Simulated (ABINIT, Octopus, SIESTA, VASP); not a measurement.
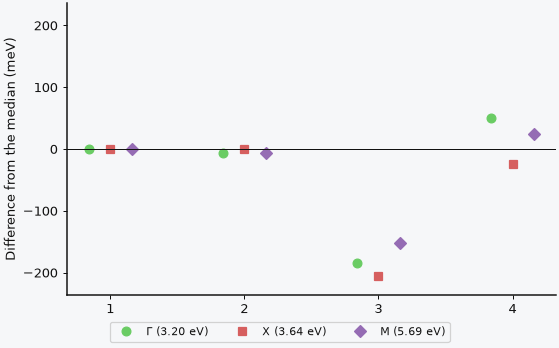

Lowest conduction level at each named k point, counted from the valence-band top at R, for cubic perovskite-type BaZrO₃, space group Pm-3m, 5 atoms in the cell; cubic a = 4.191 Å. Four programs ran PBE (no spin polarisation, no spin-orbit coupling) on the same cell and 6×6×6 k mesh. The plot shows each result less the median of the plane-wave and real-space runs, which the legend gives.

Question: The programs are ABINIT, Octopus, SIESTA and VASP. Which number lies farthest out, and which program is it likely to be?

Answer: Number 3, off by −205 meV at X; it is SIESTA (local basis). The numbers: 1 ABINIT; 2 VASP; 3 SIESTA; 4 Octopus.

The plane-wave and real-space programs (Octopus, VASP and ABINIT) agree within 56 meV at these points. SIESTA departs by up to −205 meV (at X).

| program | kind | valence electrons | Γ (eV) | X (eV) | M (eV) |
| --- | --- | --- | --- | --- | --- |
| ABINIT | plane waves | 40 | 3.196 | 3.636 | 5.686 |
| VASP | plane waves | 40 | 3.190 | 3.636 | 5.679 |
| SIESTA | local basis | 40 | 3.012 | 3.431 | 5.534 |
| Octopus | real-space grid | 40 | 3.246 | 3.612 | 5.710 |

Settings. JTH PAW PBE v2.0, 626 eV cutoff, Fermi-Dirac smearing of 0.05 eV (ABINIT 10.8.3 (patched build)). VASP PAW PBE potentials, release 64 (Ba_sv, Zr_sv, O), 520 eV cutoff, Fermi-Dirac smearing of 0.05 eV (VASP). PseudoDojo 0.4 standard (PBE files), Fermi-Dirac smearing of 0.05 eV (SIESTA 5.4.2). pseudodojo_pbe (PseudoDojo 0.5, PBE), Fermi-Dirac smearing of 0.05 eV (Octopus).

LDA, GGA and most meta-GGA functionals understate gaps. Octopus: the files of the heavy main-group elements may lack f projectors, which makes oxides come out too large. SIESTA: the basis of atomic orbitals isn't converged, which shifts gaps and empty levels.

Wall-clock times with 5 atoms in the input: PBE single point in ABINIT, 49 s on one thread. The hosts were shared with other jobs.
